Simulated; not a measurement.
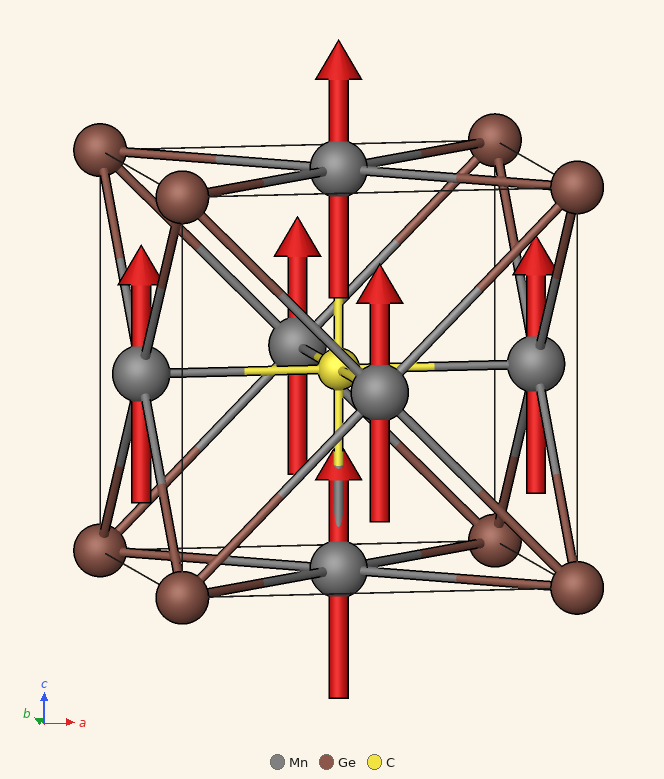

The figure gives a ball-and-stick picture of the atoms, viewed slightly off an axis. The simulation cell is outlined; an atom on or near a face, edge or corner is repeated at each equivalent position. Arrows are the site magnetic moments above 0.25 μB (those induced on non-metal atoms are left out); longer means larger, and red and blue are up and down (without spin-orbit coupling the axis itself is arbitrary).

This is the state reached for Mn3GeC. Setup: DFT PBE, scalar-relativistic, plane waves, PAW; plane waves to 420 eV, a 10×10×10 k-point grid, Gaussian smearing of 0.1 eV, collinear spins.

> How are the moments ordered?

Parallel main moments (within this cell). Site moments: 3 Mn +0.9 μB. The net spin moment of the whole cell is 2.8 μB.

The cell started as a structure listed in the Materials Project. A relaxation with DFT PBE, scalar-relativistic, plane waves, PAW gave the geometry drawn.

Run time: the PBE cell relaxation behind this (5 atoms in its input) took 62 s (wall time) on one thread of Intel Xeon Platinum 8488C (Sapphire Rapids), with a peak memory of 0.53 GiB. The host was shared, and the program was a development build.
